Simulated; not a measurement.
## AlCu₃: geometry relaxation (part 2 of 2)

AlCu₃ (4 atoms in the cell); DFT PBEsol, scalar-relativistic, plane waves, PAW, no spin polarisation; cutoff 420 eV, 12×12×12 k-mesh, Gaussian smearing of 0.1 eV. The structure derives from a Materials Project entry.

Geometry of the input (Å; fractional positions):
```
0.0000  2.8880  2.8880
2.8880  0.0000  2.8880
2.8880  2.8880  0.0000
Al 0.0000  0.0000  0.0000
Cu 0.5000  0.5000  0.5000
Cu 0.2500  0.2500  0.2500
Cu 0.7500  0.7500  0.7500
```

```
basis re-selected at this cell: Δ(F+E_penalty+E_count) = +1.228e-4 eV, ΔP = +0.000 GPa vs the last step (what re-selecting the basis moved, of the pressure what is left beyond the Pulay correction that the steps carried, after the strain that the cell walked since its last selection, with what the two solves' SCF thresholds leave and, on support functions, any second-order correction that the steps lacked; it is no measure of the basis error at this ecutwfc). This SCF's stress stands 3.19e-3 GPa from its target on what of the cell is left free (relax.cell.stress_tol is 5.00e-2 GPa) and its largest allowed force component is 7.63e-17 eV/Å (relax.f_tol is 5.00e-3 eV/Å): within both
SCF converged after 7 iterations
Free energy (F): -20291.582806 eV
Harris-Foulkes:  -20291.582806 eV  (|F-HF|=0.00e0)
Internal energy: -20291.577833 eV  (E = F + TS)
E sigma→0 (E₀):  -20291.580319 eV
Entropy (-TS):   -0.004973 eV (-1.243 meV/atom)
Fermi energy:    15.351865 eV
--- Per-component energies (eV) ---
  E_band       = -1152.694506
  E_kinetic    = 926.490584
  E_local      = -13861.440341  (includes V_loc(G=0)·N_el)
  E_nonlocal   = 1181.625283
  E_hartree    = 6163.194575
  E_xc         = -308.965077
  E_vxc        = -378.620830  (∫ρ·V_xc dr)
  E_paw        = -5331.110956  (= ΣΔE_a)
  E_vpaw       = -1347.139090  (= ΣTr[D̂ρ^β])
  E_aug_tail   = 0.000782  (compensation charges beyond the density's cutoff)
  E_ewald      = -9062.010428
  E_core_change = 0.637746  (= ΣΔE_core)
  E_smearing   = -0.004973  (= −TS)
  E_closure    = -0.000000  (closes the sum)
  Σ components = -20291.582806   (vs F -20291.582806, Δ=0.00e0)
--- Forces (eV/Å), atoms counted from 1 ---
  atom   1  Al    -0.00000000     0.00000000    -0.00000000
  atom   2  Cu     0.00000000    -0.00000000    -0.00000000
  atom   3  Cu    -0.00000000    -0.00000000    -0.00000000
  atom   4  Cu     0.00000000     0.00000000     0.00000000
  max |Σ_I F_I| component: 1.85e-17 eV/Å
--- Stress (GPa, compression-positive) ---
        0.003192       0.000000       0.000000
        0.000000       0.003192       0.000000
        0.000000       0.000000       0.003192
  P = ⅓ Tr σ = 0.0032 GPa (0.032 kbar)
--- Band table (eV; the first three rows and the last of 72) ---
  k-point 0: bands = ["-97.5317", "-97.5292", "-97.2122", "-55.0562", "-55.0562", "-55.0562", "-55.0477", "-55.0477", "-55.0477", "-54.7321", "-54.7321", "-54.7321", "4.6643", "10.6305", "10.6305", "10.7169", "10.7169", "10.7169", "11.5586", "11.5586", "11.5586", "12.5987", "12.5987", "12.5987", "12.7865", "12.7865", "12.9052", "12.9052", "19.1030", "19.1030", "19.1030", "19.5455", "19.5455", "19.5455", "20.5095", "21.8748"]
  k-point 1: bands = ["-97.5316", "-97.5292", "-97.2122", "-55.0564", "-55.0561", "-55.0561", "-55.0479", "-55.0479", "-55.0475", "-54.7321", "-54.7320", "-54.7320", "4.7612", "10.6018", "10.6018", "10.6762", "10.7884", "10.7884", "11.5502", "11.5502", "11.5619", "12.5229", "12.5407", "12.5407", "12.8195", "12.8195", "12.8978", "12.8978", "17.7381", "18.7119", "18.7119", "19.7726", "19.9909", "19.9909", "21.1077", "21.8728"]
  k-point 2: bands = ["-97.5315", "-97.5293", "-97.2122", "-55.0566", "-55.0559", "-55.0559", "-55.0483", "-55.0483", "-55.0472", "-54.7323", "-54.7318", "-54.7318", "5.0497", "10.5554", "10.5922", "10.5922", "10.9182", "10.9182", "11.5261", "11.5290", "11.5290", "12.3369", "12.4181", "12.4181", "12.8522", "12.8522", "12.8946", "12.8946", "16.1689", "18.2905", "18.2905", "19.5560", "20.2142", "20.2142", "21.3977", "21.7679"]
  k-point 71: bands = ["-97.5303", "-97.5303", "-97.2124", "-55.0623", "-55.0579", "-55.0530", "-55.0530", "-55.0437", "-55.0437", "-54.7325", "-54.7325", "-54.7303", "8.7474", "9.5740", "9.5740", "10.0844", "11.3944", "11.4338", "11.4685", "11.4685", "11.7305", "11.7305", "12.1561", "12.2957", "12.8336", "12.8336", "13.0015", "13.0133", "13.1830", "13.3924", "13.3924", "20.9472", "20.9472", "21.0318", "21.1199", "26.5408"]
--- Relaxed structure (3 steps of the walk, 3 accepted, 1 SCFs on fresh bases) ---
  F+E_penalty+E_count = -20291.58280563 eV   max|allowed force component| = 7.633e-17 eV/Å   (the final SCF, on the basis selected at the relaxed cell)
  cell:  # Å, volume = 47.9487 Å³
    - [-1.1146126321959109e-35, 2.8834704780362714, 2.8834704780362714]
    - [2.8834704780362714, 1.2101508578127028e-34, 2.8834704780362714]
    - [2.8834704780362714, 2.8834704780362714, 2.9457619565177632e-34]
  atoms:
    - { symbol: Al, position: [-5.913403318462881e-36, 8.023152580871916e-36, 4.393841148753479e-36] }
    - { symbol: Cu, position: [0.5, 0.5, 0.5] }
    - { symbol: Cu, position: [0.25, 0.25, 0.25] }
    - { symbol: Cu, position: [0.75, 0.75, 0.75] }
```

### Trajectory as extended XYZ (Å, eV, eV/Å), 4 frames, from step=1 to step=4
```
4
Lattice="0.0000 2.8880 2.8880 2.8880 0.0000 2.8880 2.8880 2.8880 0.0000" Properties=species:S:1:pos:R:3:forces:R:3 step=1 energy=-20291.58229 pressure_GPa=-0.70
Al    0.0000    0.0000    0.0000    0.0000   0.0000   0.0000
Cu    2.8880    2.8880    2.8880    0.0000   0.0000   0.0000
Cu    1.4440    1.4440    1.4440    0.0000   0.0000   0.0000
Cu    4.3320    4.3320    4.3320    0.0000   0.0000   0.0000
4
Lattice="0.0000 2.8854 2.8854 2.8854 0.0000 2.8854 2.8854 2.8854 0.0000" Properties=species:S:1:pos:R:3:forces:R:3 step=2 energy=-20291.58278 pressure_GPa=-0.30
Al    0.0000    0.0000    0.0000    0.0000   0.0000   0.0000
Cu    2.8854    2.8854    2.8854    0.0000   0.0000   0.0000
Cu    1.4427    1.4427    1.4427    0.0000   0.0000   0.0000
Cu    4.3281    4.3281    4.3281    0.0000   0.0000   0.0000
4
Lattice="0.0000 2.8835 2.8835 2.8835 0.0000 2.8835 2.8835 2.8835 0.0000" Properties=species:S:1:pos:R:3:forces:R:3 step=3 energy=-20291.58293 pressure_GPa=0.00
Al    0.0000    0.0000    0.0000    0.0000   0.0000   0.0000
Cu    2.8835    2.8835    2.8835    0.0000   0.0000   0.0000
Cu    1.4417    1.4417    1.4417    0.0000   0.0000   0.0000
Cu    4.3252    4.3252    4.3252    0.0000   0.0000   0.0000
4
Lattice="0.0000 2.8835 2.8835 2.8835 0.0000 2.8835 2.8835 2.8835 0.0000" Properties=species:S:1:pos:R:3:forces:R:3 step=4 energy=-20291.58281 pressure_GPa=0.00
Al    0.0000    0.0000    0.0000    0.0000   0.0000   0.0000
Cu    2.8835    2.8835    2.8835    0.0000   0.0000   0.0000
Cu    1.4417    1.4417    1.4417    0.0000   0.0000   0.0000
Cu    4.3252    4.3252    4.3252    0.0000   0.0000   0.0000
```

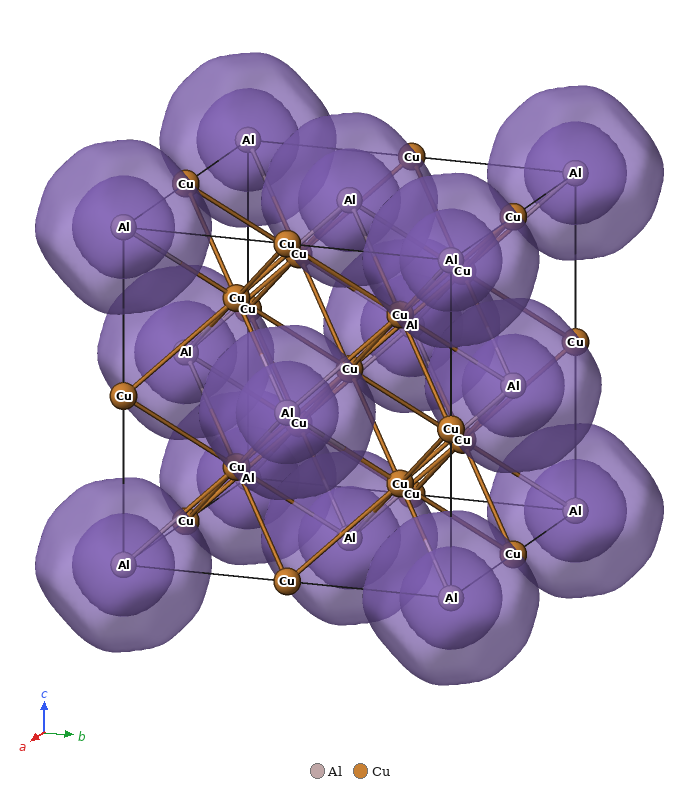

*Isosurface of the ELF at 0.4 (purple), seen slightly off an axis. Core shells and regions of very low density are left out. Sticks mark near contacts. The outline is the cell set on symmetry axes.*

Values along some short contacts: Al–Cu (2.50 Å): the ELF is about 0.40 at the midpoint, which marks metallic bonding. Cu–Cu (2.50 Å): the ELF is about 0.25 at the midpoint; no localised pair between them. In a PAW calculation such maps are meaningful between the atoms, not at the nuclei.

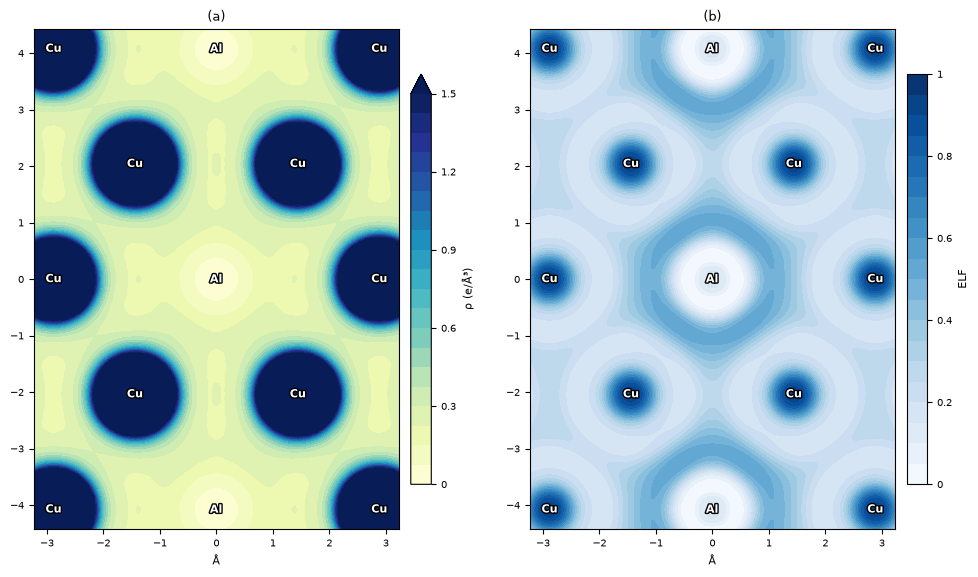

*(a) valence charge density (pseudo); (b) electron localisation function on the (011) plane of the conventional cell.*

Atoms in the plane: Al and Cu. Al–Cu (2.50 Å): ρ at the midpoint is about 0.29 e/Å³; the ELF is about 0.40 at the midpoint (metallic bonding. Cu–Cu (2.50 Å): ρ is about 0.3 e/Å³ halfway; the ELF is about 0.25 at the midpoint (no localised pair between them). Away from the nuclei the density in this plane falls to 0.21 e/Å³ at its lowest. The strong features right at Cu lie inside the PAW spheres (semicore, d or f shells) and say nothing about bonding.

### Key numbers

- outcome: converged
- space group (tolerance 0.01 Å): Fm-3m (225)
- electrons treated: 60
- free energy: −20291.5828 eV
- Fermi energy: 15.352 eV
- gap on the k-point mesh: none (metallic)
- pressure: 0.00 GPa
- final volume: 47.95 Å³
- largest force (length of the vector) at the end: under 0.001 eV/Å
- final cell: a = 4.078 Å, b = 4.078 Å, c = 4.078 Å, α = 60.00°, β = 60.00°, γ = 60.00°
- wall time: 11 s (CPU time 21 s)
- peak memory: 0.48 GiB
